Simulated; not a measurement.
**InGaAs2: densities and their changes**

Space group P-4m2. No gap opens at this level; semilocal functionals can close small gaps. The cell comes from a database of computed structures, not from a measurement.

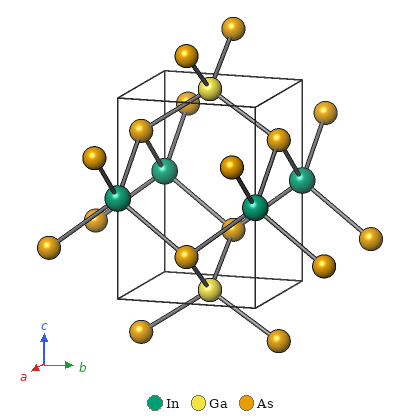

The conventional cell.

Input

```
crystal:
  lattice:
    - [4.2250012014, 0.0, 0.0]
    - [0.0, 4.2250012014, 0.0]
    - [0.0, 0.0, 5.962148]
  atoms:
    - { symbol: In, position: [0.0, 0.0, 0.5] }
    - { symbol: Ga, position: [0.5, 0.5, 0.0] }
    - { symbol: As, position: [0.5, 0.0, 0.768475] }
    - { symbol: As, position: [0.0, 0.5, 0.231525] }
basis:
  ecutwfc: 420
  fft_grid_basis: typed
kpoints:
  mp_grid: { grid: [8, 8, 6] }
hamiltonian:
  xc: pbe
scf:
  occupations: { method: gaussian, width: 0.05 }
output:
  forces: true
  stress: true
  eigenvalues: true
  bader: true
  write_density: true
  volumetric_format: npy
  elf: true
```

Command:

```sh
dft run input.yaml --threads 1 --pin off --max-ram 2560MiB --backend cpu --events-out ev --progress --plain --runs-dir out
```

The picture shows the conventional cell (a = 4.23 Å, b = 4.23 Å, c = 5.96 Å, α = 90.00°, β = 90.00°, γ = 90.00°).

All numbers below come from an electronic-structure code, DFT PBE, scalar-relativistic, plane waves, PAW.

Core electrons are frozen (PAW), so the maps are meaningful between the atoms, not at the nuclei.

Part 1: Bonding charge

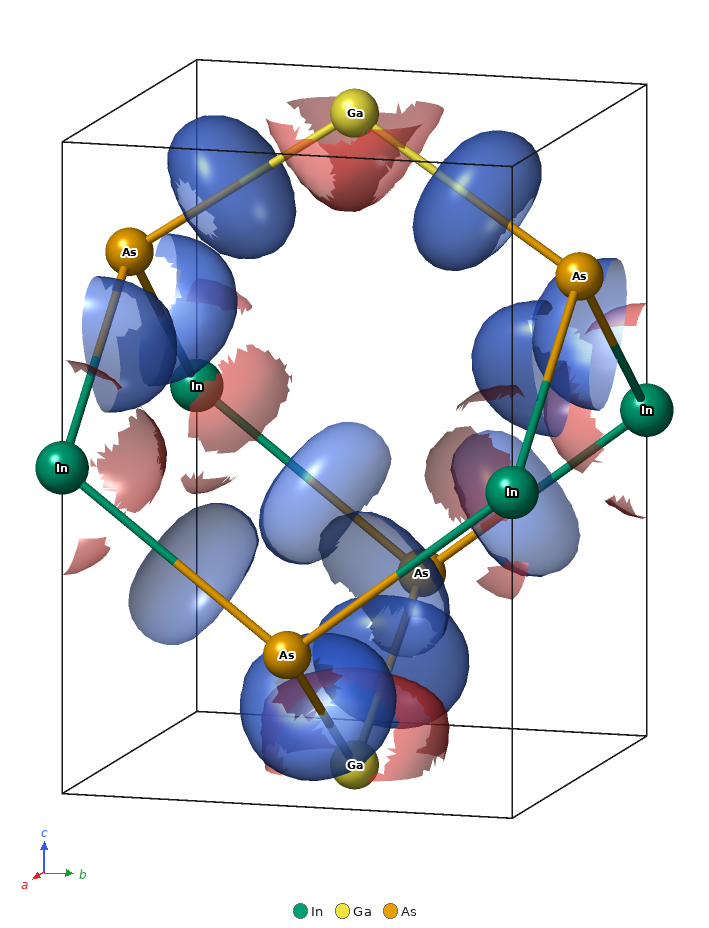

*Density of the crystal less the sum of free-atom densities: blue surfaces at +0.04 and red ones at −0.04 e/Å³, in the conventional cell seen slightly off an axis (the regions close to the nuclei are left out). Cores are masked to 0.9 Å (In), 0.8 Å (Ga) and 0.8 Å (As).*

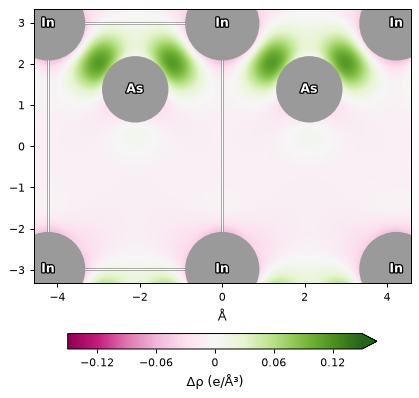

Also shown: a map on the (100) plane of the conventional cell, with grey discs over the atomic cores.

> Describe the bonding charge.

As–Ga (2.52 Å): Δρ is +0.12 e/Å³ at the midpoint, with a peak of 0.12 e/Å³ 1.1 Å from As: a build-up of bond charge (this contact isn't in the plane drawn). As–In (2.65 Å): Δρ is +0.1 e/Å³ at the midpoint, with a peak of 0.11 e/Å³ 1.1 Å from As: a build-up of bond charge. Over the whole cell, outside the masked cores, the largest gain, 0.12 e/Å³, lies 1.1 Å from an arsenic nucleus and 1.4 Å from a gallium one, and the largest loss lies at the edge of the masked core of Ga. In all about 0.24 e an atom is rearranged against the free atoms. Bader charges: In +0.72, Ga +0.68 and As −0.70 e.

Part 2: One group of states

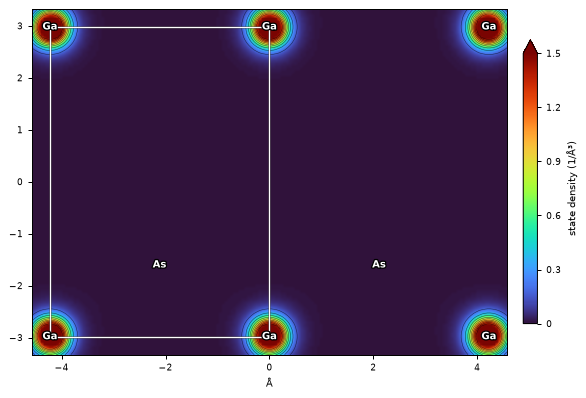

*Density of the Kohn–Sham states from −14.8 to −14.2 eV about the Fermi level (a separate group of bands (semicore or deep states)), scaled to one electron a cell: a map on the (010) plane of the conventional cell.*

> Which atoms and orbitals make up these states?

Projected on a minimal set of atomic orbitals (Löwdin), they are Ga 3d (50 %) and In 4d (50 %). In space (atomic cells sized by Bader volumes) the density divides as Ga about 50 %, In about 50 % and As little. It nearly vanishes midway along the shortest As–Ga contact. The group holds 20 electrons when full, in the cell of the calculation (4 atoms). Little of the density lies between the atoms' surroundings.

Part 3: Moving an atom

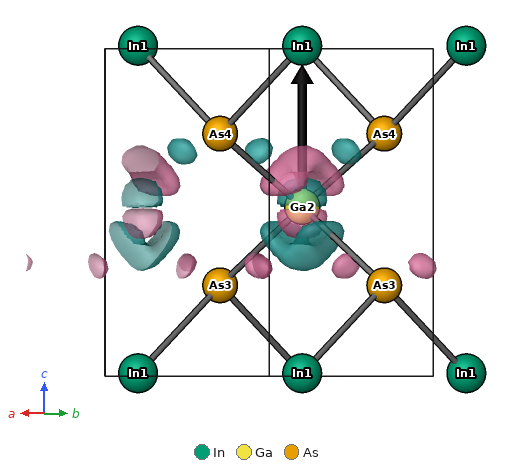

Ga2 was moved by 0.05 Å along [0 0 1] in the axes of the cell drawn (arrow, not to scale). Change of the density less the rigid motion of the neutral atom's own density: teal surfaces at +0.004 and pink ones at −0.004 e/Å³, in the cell of the calculation (origin moved) seen along [110].

> Describe the electronic response.

About 0.04 e is rearranged in the cell. Outside the cores the largest gain lies at the edge of the masked core of Ga, and the largest loss lies there too, on other sides.

> What restoring force does the calculation give for this move?

The force on it changes by 0.46 eV/Å along the move, against it: a stiffness of about 9.2 eV/Å² for this sublattice shift.

Part 4: Change of volume

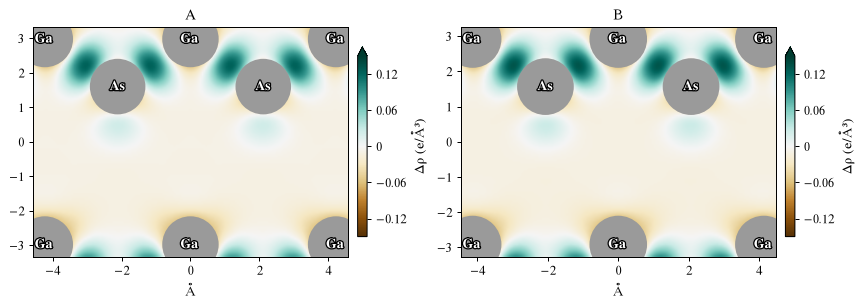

InGaAs2: deformation density on the (100) plane of the conventional cell at two volumes, with the same fractional coordinates and one colour scale. Grey discs cover the cores. Panel B has 94 % of the volume of panel A.

> What changes between the database cell and the scaled one?

From A to B, As–Ga goes from 2.52 to 2.47 Å, and Δρ at its midpoint from +0.116 to +0.125 e/Å³.
- The pressure is 0.0 GPa in A and 3.8 GPa in B.
- Bader charges in A: In +0.72, Ga +0.68 and As −0.70 e; in B: In +0.73, Ga +0.69 and As −0.71 e.
- The rearranged charge is 0.24 e an atom in A and 0.25 e in B.

Part 5: Putting it together

Charge passes from In (Pauling electronegativity 1.78, the largest loss an atom) to As (2.18, the largest gain), the direction that the scale predicts; the Bader charges fall short of whole formal charges, as they usually do. The two pressures give a mean stiffness −ΔP/Δln V of about 62 GPa over this range, with the atoms held at their fractional positions.

Run times: 39 s (base cell), 8.8 s (state densities), 48 s (moved atom) and 39 s (scaled cell), on 1 thread of Intel(R) Xeon(R) 6975P-C (Granite Rapids), with other jobs on the host.
